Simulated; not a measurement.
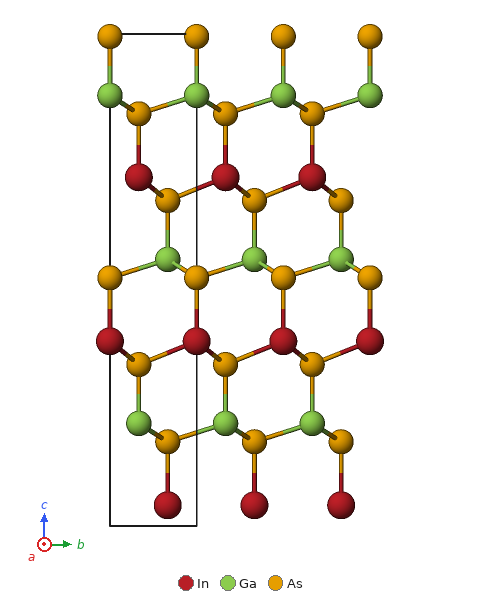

The picture looks along a close-packed row of the hexagonal mesh; c points upwards. Every atom sits on one of the three columns of the mesh; call them A, B, C in the order in which they first turn up. The sequence starts with the first layer at or above the cell's origin.

InGaAs2. Coordinates: coordinates from a relaxation with DFT PBE, scalar-relativistic, plane waves, PAW.

Read off the stacking sequence over one period.

In(A) – As(A) – Ga(B) – As(B) – In(C) – As(C) – Ga(A) – As(A) – In(B) – As(B) – Ga(C) – As(C) (twelve layers in 20.74 Å).

How are the As layers alone stacked?

As layers alone: ABCABC, the cubic close-packed type.

Which positions between or in the As layers do the other atoms fill?

Ga: three tetrahedral sites; In: three tetrahedral sites in each hexagonal cell.
